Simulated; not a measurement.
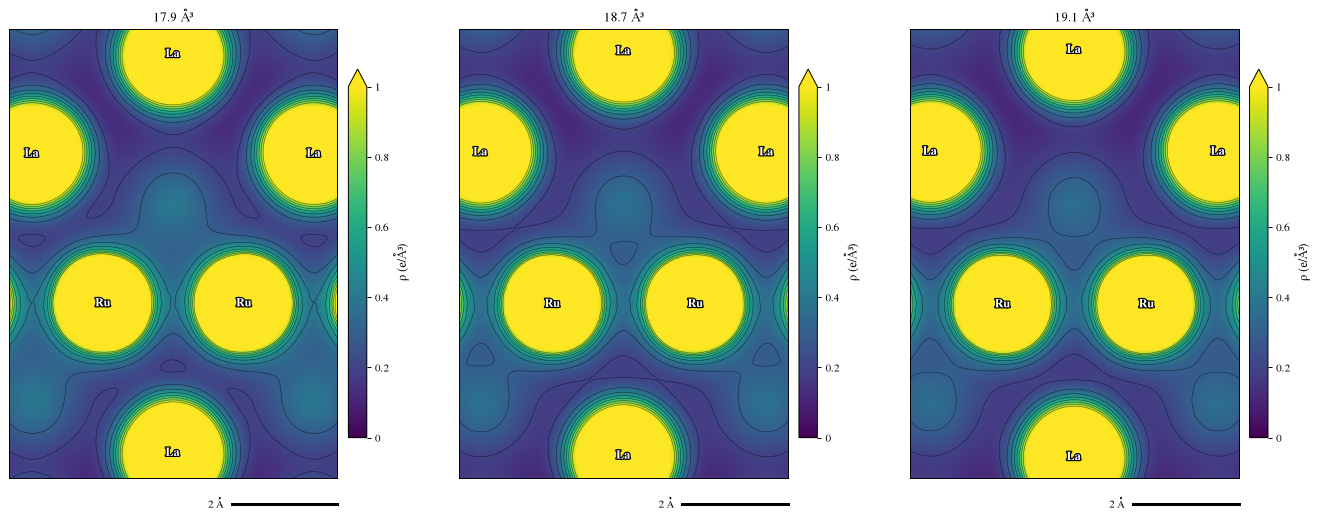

LaRu2. The valence electron density of cells scaled evenly to different volumes (given per atom above each panel), on the (11̄0) plane of each (indices in the axes of the cell below), at one length scale and on one colour scale.

Level of theory: Kohn-Sham DFT of a periodic cell, PBE, built-in PAW.

The largest cell:

```
La Ru
1.0
     0.00000    3.90573    3.90573
     3.90573    0.00000    3.90573
     3.90573    3.90573    0.00000
La Ru
2 4
Cartesian
  5.8586 5.8586 5.8586
  3.9057 3.9057 3.9057
  2.9293 0.9764 2.9293
  2.9293 2.9293 0.9764
  0.9764 2.9293 2.9293
  0.9764 0.9764 0.9764
```

| volume (Å³/atom) | Ru–Ru contact in the plane (Å) | ρ at its midpoint (e/Å³) | pressure (GPa) | 
| --- | --- | --- | --- |
| 17.95 | 2.670 | 0.394 | 10.4 | 
| 18.71 | 2.708 | 0.374 | 3.2 | 
| 19.10 | 2.726 | 0.362 | 0.2 | 
| 19.48 | 2.744 | ? | ? | 
| 19.86 | 2.762 | 0.340 | −5.0 | 

What values belong in the row with question marks?

Over the known rows ln ρ falls by 1.61 per Å of Ru–Ru distance (a least-squares line), which gives 0.351 e/Å³ at 2.744 Å; the calculation gives 0.351 e/Å³. For the pressure, a straight line in volume between the neighbouring rows gives −2.4 GPa; the calculation gives −2.6.

Cost: 5 timed runs behind this (PBE single point; inputs of 6 atoms) needed 1.1 to 1.3 s of wall time each (median 1.2 s), on 2 threads of AMD EPYC 9B45 (Zen 5). Launch command: `dft run input.yaml --threads 2 --pin off --max-ram 5120MiB --backend cpu --events-out ev --progress --plain --runs-dir out`. The hosts were shared, and the program was a development build.
